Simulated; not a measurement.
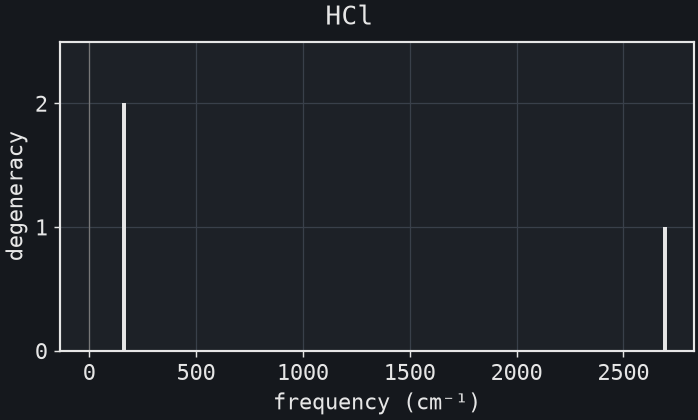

Computed with an electronic-structure code: harmonic phonon frequencies at the zone centre with atoms at rest in the given cell, without the long-range term of polar modes, the three translations left out, imaginary frequencies are negative; plane waves with PAW datasets, Γ-centred k mesh. Level: LDA, no spin polarisation.

wave cutoff 420 eV; k mesh 10×10×10; occupations fixed; pressure 0 GPa; phonon method linear response.

Structure:
```cif
data_structure
_symmetry_space_group_name_H-M 'P 1'
_symmetry_Int_Tables_number 1
_cell_length_a 3.5684
_cell_length_b 3.5684
_cell_length_c 3.5684
_cell_angle_alpha 119.272
_cell_angle_beta 119.280
_cell_angle_gamma 91.258
_cell_volume 32.47
loop_
_atom_site_label
_atom_site_type_symbol
_atom_site_fract_x
_atom_site_fract_y
_atom_site_fract_z
_atom_site_occupancy
H1 H 0.70297 0.70297 0.00000 1
Cl1 Cl 0.96503 0.96503 0.00000 1
```

Zone-centre optical phonon frequencies (the three acoustic modes are left out) for HCl, space group I4mm (No. 107).

No frequency is imaginary, so the structure is stable to these displacements (zone-boundary modes weren't tested here). The highest mode lies at 2693.4 cm⁻¹ (without the field of polar modes). The optical modes lie at 162.4 (×2), 2693.4 cm⁻¹.

Run time: the LDA phonon run behind this took 48 s of wall time on one thread (processor not recorded). The program was a development build.
